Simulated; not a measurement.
# Geometry relaxation of LaVGe3

- system: LaVGe3 (P6₃/mmc, 10 atoms in the cell)
- method: DFT PBE, scalar-relativistic, plane waves, PAW, no spin polarisation

The structure derives from a Materials Project entry. Figures and captions count atoms from 1; the log counts them from 0 in places.

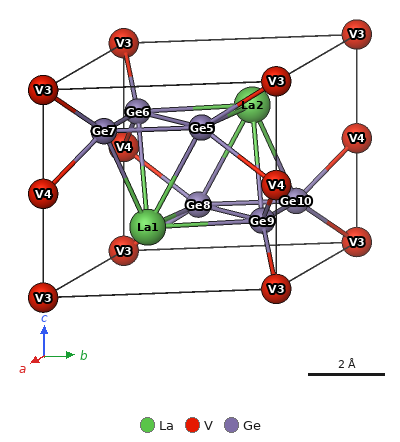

The structure as given in the input (ball-and-stick view of the cell of the calculation, seen slightly off an axis; atoms are numbered from 1 in the order of the input). Near neighbours in the crystal (not all of them lie inside the picture): La has 12 Ge at 3.17 to 3.22 Å; V has 6 Ge at 2.55 Å; Ge has 2 Ge at 2.65 Å, 4 La at 3.17 to 3.22 Å and 2 V at 2.55 Å.

Input
```yaml
crystal:
  lattice:
    - [6.312036808, 0.0, 0.0]
    - [-3.156018404, 5.4663842254, 0.0]
    - [0.0, 0.0, 5.6616124908]
  atoms:
    - { symbol: La, position: [0.6666666667, 0.3333333333, 0.25] }
    - { symbol: La, position: [0.3333333333, 0.6666666667, 0.75] }
    - { symbol: V, position: [0.0, 0.0, 0.0] }
    - { symbol: V, position: [0.0, 0.0, 0.5] }
    - { symbol: Ge, position: [0.8064551582, 0.6129103164, 0.75] }
    - { symbol: Ge, position: [0.3870896836, 0.1935448418, 0.75] }
    - { symbol: Ge, position: [0.8064551582, 0.1935448418, 0.75] }
    - { symbol: Ge, position: [0.1935448418, 0.3870896836, 0.25] }
    - { symbol: Ge, position: [0.6129103164, 0.8064551582, 0.25] }
    - { symbol: Ge, position: [0.1935448418, 0.8064551582, 0.25] }
basis:
  ecutwfc: 420
  ecutrho_ratio: 4
kpoints:
  mp_grid: { grid: [6, 6, 6] }
hamiltonian:
  xc: pbe
scf:
  occupations: { method: gaussian, width: 0.05 }
output:
  forces: true
  stress: true
  eigenvalues: true
relax:
  f_tol: 0.01
  max_steps: 30
  cell: { stress_tol: 0.05 }
```

Command:
```bash
dft run input.yaml --threads 4 --pin off --max-ram 10240MiB --backend cpu --events-out ev --progress --plain --runs-dir out
```

Output
```
Engine: dft, x86_64-unknown-linux-gnu
Pseudopotentials: kind: paw
Pseudopotential: La, paw, valence charge 11, recommended cutoff 420 eV (normal), La.paw
Pseudopotential: V, paw, valence charge 13, recommended cutoff 420 eV (normal), V.paw
Pseudopotential: Ge, paw, valence charge 14, recommended cutoff 420 eV (normal), Ge.paw
Functional definition: PBE
  parameter kappa = 0.804
  parameter beta = 0.06672455060314922
  exchange = pbe_x(kappa = kappa, mu = beta*pi^2/3)
  correlation = pbe_c(beta = beta)
Crystal: 10 atoms, lattice volume = 195.348 Å³
Basis set: ecut = 420 eV, 3847 PW (Γ), exchange–correlation on 90×90×80 points (8 copies of the dense FFT grid, shifted against one another)
Bands: 80, of which v1, the nominal top of the filled ones, is band 66 counted from 1 (65 counted from 0)
Symmetry: 24 space group operations
Space group: P63/mmc (ITA 194), of the structure as read, at distance tolerance 5.8e-5 Å
k-points: 28 of 216
Non-local potential: La, projectors of the file, l = 0: 3, l = 1: 2, l = 2: 2, l = 3: 3
Non-local potential: V, projectors of the file, l = 0: 3, l = 1: 2, l = 2: 3, l = 3: 1
Non-local potential: Ge, projectors of the file, l = 0: 2, l = 1: 2, l = 2: 3, l = 3: 1
PAW form: soft (Blöchl's): semilocal exchange-correlation on the pseudo side does not see the compensation charge
PAW one-centre angular grid: La, 590 points (default); XC on 64 Gauss nodes
PAW one-centre angular grid: V, 590 points (default); XC on 64 Gauss nodes
PAW one-centre angular grid: Ge, 590 points (default); XC on 64 Gauss nodes
Initial density: superposition of atomic densities (neutral atoms: chi_scale 0, normalization atom), corrected by the library's trained network
Initial wavefunctions: pseudopotential atomic-orbital guess
Functional: x = pbe(κ = 0.804, μ = 0.2195149727645171), c = pbe(β = 0.06672455060314922)
SCF iter   1: F=—  HF=-44100.622610 eV  |F-HF|=—  |Δ(HF+E_count)|=         —  Δρ=5.98e-3  dr2=7.88e-2  ethr=1.77e-3  ⟨swp⟩=5.4  Hψ=7497  notcnv=0  defer=4
preconditioner: auto → Kerker (q_TF=auto, 2.556 Å⁻¹)  [metal: Δε(μ)=0.022 eV  Ē_g=17.819 eV  σ=0.050 eV  W_gap=0.24  n_scr=70 (ndim 8)  ℏωp=28.1 eV  f_vac=0.000  D(μ)=3.43/eV (n_scr^D=20)]
SCF iter   2: F=—  HF=-44100.614993 eV  |F-HF|=—  |Δ(HF+E_count)|=   7.62e-3  Δρ=2.45e-3  dr2=1.32e-2  ethr=5.97e-5  ⟨swp⟩=2.1  Hψ=3800  notcnv=0  defer=208
SCF iter   3: F=—  HF=-44100.613912 eV  |F-HF|=—  |Δ(HF+E_count)|=   1.08e-3  Δρ=6.00e-4  dr2=5.80e-4  ethr=1.00e-5  ⟨swp⟩=2.0  Hψ=3592  notcnv=0  defer=208
SCF iter   4: F=—  HF=-44100.613995 eV  |F-HF|=—  |Δ(HF+E_count)|=   8.37e-5  Δρ=1.38e-4  dr2=3.90e-5  ethr=4.40e-7  ⟨swp⟩=2.0  Hψ=3392  notcnv=0  defer=208
SCF iter   5: F=—  HF=-44100.614042 eV  |F-HF|=—  |Δ(HF+E_count)|=   4.62e-5  Δρ=3.37e-5  dr2=1.85e-6  ethr=2.96e-8  ⟨swp⟩=2.7  Hψ=3940  notcnv=0  defer=208
SCF iter   6: F=—  HF=-44100.614042 eV  |F-HF|=—  |Δ(HF+E_count)|=   8.42e-8  Δρ=1.44e-5  dr2=2.66e-7  ethr=1.40e-9  ⟨swp⟩=2.0  Hψ=3663  notcnv=0  defer=208
SCF iter   7: F=-44100.614041 eV  HF=-44100.614042 eV  |F-HF|=3.64e-8  |Δ(HF+E_count)|=   2.96e-7  Δρ=5.83e-6  dr2=6.87e-8  ethr=7.58e-11  ⟨swp⟩=11.1  Hψ=10184  notcnv=0
SCF 1 converged in 7 iterations: F = -44100.614041 eV  dr2 = 6.87e-8
  greatest PAW one-centre occupation: 0.999 electrons in one spin orbital (limit 2), on the V atom at site 3 (counted from 0), in its partial waves of l = 0
relax step   1: F+E_penalty+E_count = -44100.61404147 eV  Δ(F+E_penalty+E_count) = +0.000e0 eV  max|allowed force component| = 2.179e-3 eV/Å  Δτ_max = 0.0000 Å  P = +0.004 GPa  Ω = 195.348 Å³  (7 SCF iters, dr2 threshold 1.00e-7 eV, accepted)
Initial density: handed on by an earlier stage of this run
Initial wavefunctions: pseudopotential atomic-orbital guess (no wavefunctions were taken with the density)
iter 1 solved again at ethr=1.01e-7 eV; its pass at ethr=3.10e-3 eV (dr2=1.33e-4 eV) is discarded
SCF iter   1: F=—  HF=-44100.613998 eV  |F-HF|=—  |Δ(HF+E_count)|=         —  Δρ=5.75e-6  dr2=6.70e-8  ethr=1.01e-7  ⟨swp⟩=3.4  Hψ=13763  notcnv=0
preconditioner: auto → Kerker (q_TF=auto, 2.556 Å⁻¹)  [metal: Δε(μ)=0.019 eV  Ē_g=17.807 eV  σ=0.050 eV  W_gap=0.21  n_scr=70 (ndim 8)  ℏωp=28.1 eV  f_vac=0.000  D(μ)=4.27/eV (n_scr^D=20)]
SCF iter   2: F=—  HF=-44100.614041 eV  |F-HF|=—  |Δ(HF+E_count)|=   4.33e-5  Δρ=3.52e-6  dr2=2.62e-8  ethr=5.08e-11  ⟨swp⟩=3.0  Hψ=5568  notcnv=0
SCF iter   3: F=—  HF=-44100.614042 eV  |F-HF|=—  |Δ(HF+E_count)|=   1.75e-9  Δρ=1.52e-6  dr2=5.83e-9  ethr=1.98e-11  ⟨swp⟩=1.2  Hψ=2256  notcnv=0
SCF iter   4: F=—  HF=-44100.614042 eV  |F-HF|=—  |Δ(HF+E_count)|=  1.96e-10  Δρ=3.94e-7  dr2=3.14e-10  ethr=4.42e-12  ⟨swp⟩=2.0  Hψ=3761  notcnv=0
iter 5 did not close the SCF: its close was put off for the readings that it lacked (scf_convergence_deferred on its scf_iter line)
SCF iter   5: F=-44100.614042 eV  HF=-44100.614042 eV  |F-HF|=4.37e-11  |Δ(HF+E_count)|=  1.46e-11  Δρ=1.09e-7  dr2=2.05e-11  ethr=1.00e-12  ⟨swp⟩=2.0  Hψ=3758  notcnv=0
SCF iter   6: F=-44100.614042 eV  HF=-44100.614042 eV  |F-HF|=0.00e0  |Δ(HF+E_count)|=    0.00e0  Δρ=3.67e-8  dr2=2.50e-12  ethr=1.00e-12  ⟨swp⟩=4.6  Hψ=8855  notcnv=0
SCF 2 converged in 6 iterations: F = -44100.614042 eV  dr2 = 2.50e-12
relax step   2: F+E_penalty+E_count = -44100.61404150 eV  Δ(F+E_penalty+E_count) = -3.194e-8 eV  max|allowed force component| = 2.151e-3 eV/Å  Δτ_max = 0.0000 Å  P = +0.004 GPa  Ω = 195.348 Å³  stress off target by 1.32e-2 GPa  SCF on the basis re-selected at this cell (its energy is not comparable with the rows above)  (6 SCF iters)
```

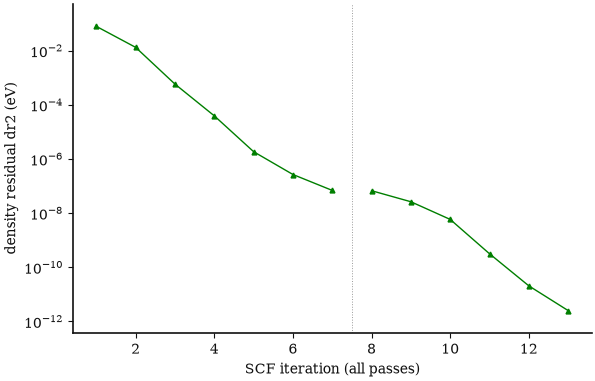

Convergence of the self-consistent field: density residual dr2 against the SCF iteration. The dotted lines part the SCF passes of the relaxation: geometry steps, rejected trials and re-solves on a re-selected basis. The passes take 7 and 6 iterations.

```
basis re-selected at this cell: Δ(F+E_penalty+E_count) = -3.194e-8 eV, ΔP = +0.000 GPa vs the last step (what re-selecting the basis moved, of the pressure what is left beyond the Pulay correction that the steps carried, after the strain that the cell walked since its last selection, with what the two solves' SCF thresholds leave and, on support functions, any second-order correction that the steps lacked; it is no measure of the basis error at this ecutwfc). This SCF's stress stands 1.32e-2 GPa from its target on what of the cell is left free (relax.cell.stress_tol is 5.00e-2 GPa) and its largest allowed force component is 2.15e-3 eV/Å (relax.f_tol is 1.00e-2 eV/Å): within both
SCF converged after 6 iterations
Free energy (F): -44100.614042 eV
Harris-Foulkes:  -44100.614042 eV  (|F-HF|=0.00e0)
Internal energy: -44100.608709 eV  (E = F + TS)
E sigma→0 (E₀):  -44100.611375 eV
Entropy (-TS):   -0.005333 eV (-0.533 meV/atom)
Fermi energy:    13.101206 eV
--- Per-component energies (eV) ---
  E_band       = -945.788608
  E_kinetic    = 1729.053286
  E_local      = -16580.009326  (includes V_loc(G=0)·N_el)
  E_nonlocal   = 2611.344515
  E_hartree    = 7355.520682
  E_xc         = -996.898000
  E_vxc        = -1019.040118  (∫ρ·V_xc dr)
  E_paw        = -25177.347298  (= ΣΔE_a)
  E_vpaw       = -2398.180867  (= ΣTr[D̂ρ^β])
  E_aug_tail   = 0.002547  (compensation charges beyond the density's cutoff)
  E_ewald      = -13042.275116
  E_smearing   = -0.005333  (= −TS)
  E_closure    = -0.000000  (closes the sum)
  Σ components = -44100.614042   (vs F -44100.614042, Δ=0.00e0)
--- Forces (eV/Å), atoms counted from 1 ---
  atom   1  La     0.00000000     0.00000000     0.00000000
  atom   2  La     0.00000000    -0.00000000     0.00000000
  atom   3  V      0.00000000     0.00000000     0.00000000
  atom   4  V     -0.00000000     0.00000000     0.00000000
  atom   5  Ge    -0.00000000     0.00215122     0.00000000
  atom   6  Ge    -0.00186301    -0.00107561     0.00000000
  atom   7  Ge     0.00186301    -0.00107561     0.00000000
  atom   8  Ge    -0.00000000    -0.00215122     0.00000000
  atom   9  Ge     0.00186301     0.00107561     0.00000000
  atom  10  Ge    -0.00186301     0.00107561     0.00000000
  max |Σ_I F_I| component: 1.82e-17 eV/Å
--- Stress (GPa, compression-positive) ---
        0.012926       0.000000       0.000000
        0.000000       0.012926       0.000000
        0.000000       0.000000      -0.013202
  P = ⅓ Tr σ = 0.0042 GPa (0.042 kbar)
--- Band table (eV; the first three rows and the last of 28) ---
  k-point 0: bands = ["-51.1378", "-51.1060", "-25.1622", "-25.0021", "-25.0021", "-24.9679", "-24.9679", "-24.8730", "-19.4820", "-19.4621", "-11.4176", "-11.4068", "-11.3943", "-11.3943", "-11.3865", "-11.3865", "-11.3678", "-11.3528", "-11.3429", "-11.3415", "-11.3325", "-11.3325", "-11.3262", "-11.3262", "-11.3260", "-11.3260", "-11.3234", "-11.3234", "-11.3042", "-11.2921", "-11.2921", "-11.2843", "-11.2820", "-11.2820", "-11.2561", "-11.2561", "-11.2494", "-11.2494", "-11.2351", "-11.2326", "-3.4545", "-3.4332", "-3.4332", "-3.2905", "-3.2905", "-3.2861", "1.5588", "2.9508", "5.3555", "5.3555", "5.7601", "5.7601", "7.4457", "9.1995", "9.6634", "10.1350", "10.1350", "10.8936", "10.8936", "11.4187", "11.4187", "11.4262", "11.4262", "11.9340", "12.8566", "12.8566", "13.6992", "13.9332", "13.9332", "14.1697", "14.2372", "14.2372", "14.5841", "14.5841", "14.9526", "14.9954", "15.0897", "15.3098", "15.3439", "15.3439"]
  k-point 1: bands = ["-51.1357", "-51.1081", "-25.1432", "-24.9998", "-24.9998", "-24.9702", "-24.9702", "-24.8927", "-19.4804", "-19.4632", "-11.4168", "-11.4075", "-11.3937", "-11.3937", "-11.3870", "-11.3870", "-11.3659", "-11.3538", "-11.3426", "-11.3421", "-11.3322", "-11.3322", "-11.3266", "-11.3266", "-11.3260", "-11.3260", "-11.3235", "-11.3235", "-11.3029", "-11.2916", "-11.2916", "-11.2857", "-11.2828", "-11.2828", "-11.2554", "-11.2554", "-11.2496", "-11.2496", "-11.2348", "-11.2328", "-3.4733", "-3.4222", "-3.4222", "-3.3309", "-3.2985", "-3.2985", "1.7294", "2.9855", "5.3524", "5.3524", "5.6967", "5.6967", "7.5896", "8.6213", "10.1143", "10.1143", "10.2029", "10.5566", "10.5566", "11.5451", "11.5451", "11.8917", "11.8917", "11.9012", "12.9802", "13.0085", "13.0085", "13.9070", "13.9070", "14.2101", "14.2101", "14.2322", "14.6158", "14.6727", "14.6727", "14.9514", "15.1282", "15.2721", "15.3413", "15.3413"]
  k-point 2: bands = ["-51.1299", "-51.1139", "-25.0909", "-24.9936", "-24.9936", "-24.9765", "-24.9765", "-24.9462", "-19.4764", "-19.4665", "-11.4149", "-11.4095", "-11.3923", "-11.3923", "-11.3885", "-11.3885", "-11.3616", "-11.3555", "-11.3434", "-11.3428", "-11.3312", "-11.3312", "-11.3280", "-11.3280", "-11.3254", "-11.3254", "-11.3240", "-11.3240", "-11.2994", "-11.2900", "-11.2900", "-11.2895", "-11.2849", "-11.2849", "-11.2536", "-11.2536", "-11.2502", "-11.2502", "-11.2343", "-11.2331", "-3.5028", "-3.4242", "-3.3932", "-3.3932", "-3.3216", "-3.3216", "2.1607", "2.9510", "5.3639", "5.3639", "5.5560", "5.5560", "7.9351", "8.2230", "10.0900", "10.0900", "10.2535", "10.2535", "10.4360", "11.1156", "11.8339", "11.8339", "12.2714", "12.2714", "12.7826", "13.3602", "13.3602", "13.8906", "13.8906", "13.9328", "14.3354", "14.3354", "14.4005", "14.8206", "14.8433", "14.8433", "15.1683", "15.2394", "15.3535", "15.3535"]
  k-point 27: bands = ["-51.1219", "-51.1219", "-25.0189", "-25.0189", "-24.9851", "-24.9851", "-24.9850", "-24.9850", "-19.4702", "-19.4702", "-11.4110", "-11.4110", "-11.3864", "-11.3864", "-11.3826", "-11.3826", "-11.3547", "-11.3547", "-11.3467", "-11.3467", "-11.3314", "-11.3314", "-11.3277", "-11.3277", "-11.3250", "-11.3250", "-11.3240", "-11.3240", "-11.2967", "-11.2967", "-11.2888", "-11.2888", "-11.2874", "-11.2874", "-11.2573", "-11.2573", "-11.2547", "-11.2547", "-11.2417", "-11.2417", "-3.6063", "-3.6063", "-3.3793", "-3.3793", "-3.2535", "-3.2535", "3.2687", "3.2687", "4.7098", "4.7098", "5.2405", "5.2405", "9.4108", "9.4108", "9.9100", "9.9100", "10.0150", "10.0150", "11.1039", "11.1039", "11.5353", "11.5353", "11.8183", "11.8183", "12.3793", "12.3793", "13.1112", "13.1112", "13.7789", "13.7789", "14.3099", "14.3099", "14.6703", "14.6703", "14.9601", "14.9601", "15.1275", "15.1275", "15.1520", "15.1520"]
--- Relaxed structure (1 steps of the walk, 1 accepted, 1 SCFs on fresh bases) ---
  F+E_penalty+E_count = -44100.61404150 eV   max|allowed force component| = 2.151e-3 eV/Å   (the final SCF, on the basis selected at the relaxed cell)
  cell:  # Å, volume = 195.3484 Å³
    - [6.312036808028614, 0.0, 0.0]
    - [-3.156018404014307, 5.4663842253752195, 0.0]
    - [0.0, 0.0, 5.6616124908]
  atoms:
    - { symbol: La, position: [0.6666666666666667, 0.33333333333333326, 0.24999999999999994] }
    - { symbol: La, position: [0.33333333333333326, 0.6666666666666666, 0.7499999999999999] }
    - { symbol: V, position: [0.0, 0.0, 0.0] }
    - { symbol: V, position: [0.0, 0.0, 0.4999999999999999] }
    - { symbol: Ge, position: [0.8064551581999999, 0.6129103163999999, 0.7499999999999999] }
    - { symbol: Ge, position: [0.38708968359999996, 0.1935448418, 0.7499999999999999] }
    - { symbol: Ge, position: [0.8064551582, 0.1935448418, 0.7499999999999999] }
    - { symbol: Ge, position: [0.1935448418, 0.3870896836, 0.24999999999999994] }
    - { symbol: Ge, position: [0.6129103164, 0.8064551582, 0.24999999999999994] }
    - { symbol: Ge, position: [0.1935448418, 0.8064551582, 0.24999999999999994] }
```

Trajectory as extended XYZ (Å, eV, eV/Å), 2 frames, from step=1 to step=2
```
10
Lattice="6.3120 0.0000 0.0000 -3.1560 5.4664 0.0000 0.0000 0.0000 5.6616" Properties=species:S:1:pos:R:3:forces:R:3 step=1 energy=-44100.61404 pressure_GPa=0.00
La    3.1560    1.8221    1.4154    0.0000   0.0000   0.0000
La    0.0000    3.6443    4.2462    0.0000   0.0000   0.0000
V     0.0000    0.0000    0.0000    0.0000   0.0000   0.0000
V     0.0000    0.0000    2.8308    0.0000   0.0000   0.0000
Ge    3.1560    3.3504    4.2462    0.0000   0.0022   0.0000
Ge    1.8325    1.0580    4.2462   -0.0019  -0.0011   0.0000
Ge    4.4795    1.0580    4.2462    0.0019  -0.0011   0.0000
Ge    0.0000    2.1160    1.4154    0.0000  -0.0022   0.0000
Ge    1.3235    4.4084    1.4154    0.0019   0.0011   0.0000
Ge   -1.3235    4.4084    1.4154   -0.0019   0.0011   0.0000
10
Lattice="6.3120 0.0000 0.0000 -3.1560 5.4664 0.0000 0.0000 0.0000 5.6616" Properties=species:S:1:pos:R:3:forces:R:3 step=2 energy=-44100.61404 pressure_GPa=0.00
La    3.1560    1.8221    1.4154    0.0000   0.0000   0.0000
La    0.0000    3.6443    4.2462    0.0000   0.0000   0.0000
V     0.0000    0.0000    0.0000    0.0000   0.0000   0.0000
V     0.0000    0.0000    2.8308    0.0000   0.0000   0.0000
Ge    3.1560    3.3504    4.2462    0.0000   0.0022   0.0000
Ge    1.8325    1.0580    4.2462   -0.0019  -0.0011   0.0000
Ge    4.4795    1.0580    4.2462    0.0019  -0.0011   0.0000
Ge    0.0000    2.1160    1.4154    0.0000  -0.0022   0.0000
Ge    1.3235    4.4084    1.4154    0.0019   0.0011   0.0000
Ge   -1.3235    4.4084    1.4154   -0.0019   0.0011   0.0000
```

Key numbers

| quantity | value |
| --- | --- |
| outcome | converged |
| space group (tolerance 0.01 Å) | P6₃/mmc (194) |
| electrons treated | 132 |
| free energy | −44100.6140 eV |
| Fermi energy | 13.101 eV |
| gap on the k-point mesh | none (metallic) |
| pressure | 0.00 GPa |
| final volume | 195.35 Å³ |
| largest force (length of the vector) at the end | 0.002 eV/Å |
| final cell | a = 6.312 Å, b = 6.312 Å, c = 5.662 Å, α = 90.00°, β = 90.00°, γ = 120.00° |
| hardware | 4 threads of Intel Xeon (Granite Rapids), 32 GiB of memory available, shared host |
| wall time | 12 s (CPU time 42 s) |
| peak memory | 0.99 GiB |

Notes

The run has no spin polarisation, so a magnetic state may lie lower.
